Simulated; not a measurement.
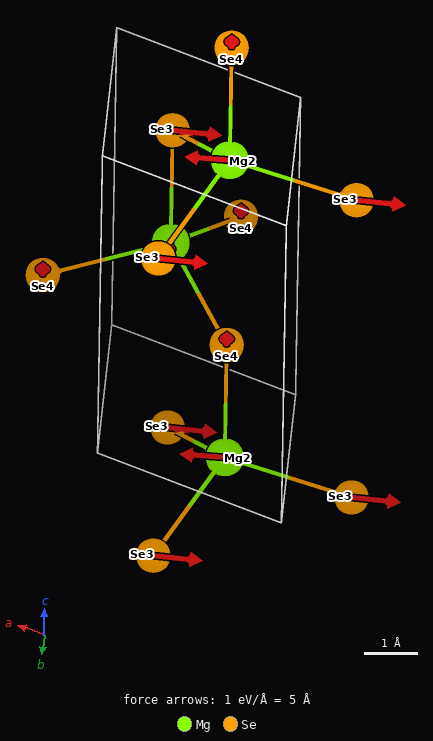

A changed version of a crystal of MgSe (set up in P6_3mc), with the computed forces as red arrows. Besides, the cell is strained by −2.0 % along [3 2 1] and +1.0 % across it (volume 0.0 %). A ball-and-stick model of the cell of the calculation, seen from a free direction.

All numbers below come from DFT, PBEsol, PAW with the program's default frozen-core files, scalar-relativistic. Set-up: plane-wave cutoff 420 eV; k-point mesh 7 × 7 × 4; occupations fermi dirac; smearing width 0.01 eV; no spin polarisation.

Q: Describe the distortion and the response.

A: The atoms keep their fractional coordinates. No relaxation follows. It costs 2.4 meV per atom. Pressure: −0.3 GPa before, −0.2 GPa after. The principal stresses (compression positive) are 0.8 GPa along [3 2 1], −0.6 GPa along [3 2 −3], −0.8 GPa along [1 −3 0]. The largest force is 0.2 eV/Å, on a Se atom. The gap on the k-mesh goes from 2.52 to 2.48 eV. Some distances before and after: Mg–Se 2.576 → 2.533 to 2.600 Å. The space group (tolerance 0.01 Å) goes from P6_3mc (No. 186) to P1 (No. 1).

Of two timed runs behind this (inputs of 4 atoms), the shorter needed 24 s of wall time and the longer 58 s, on one thread of Arm Neoverse V1 or Arm Neoverse V2. The hosts were shared, so the times are rough. The program was a development build.
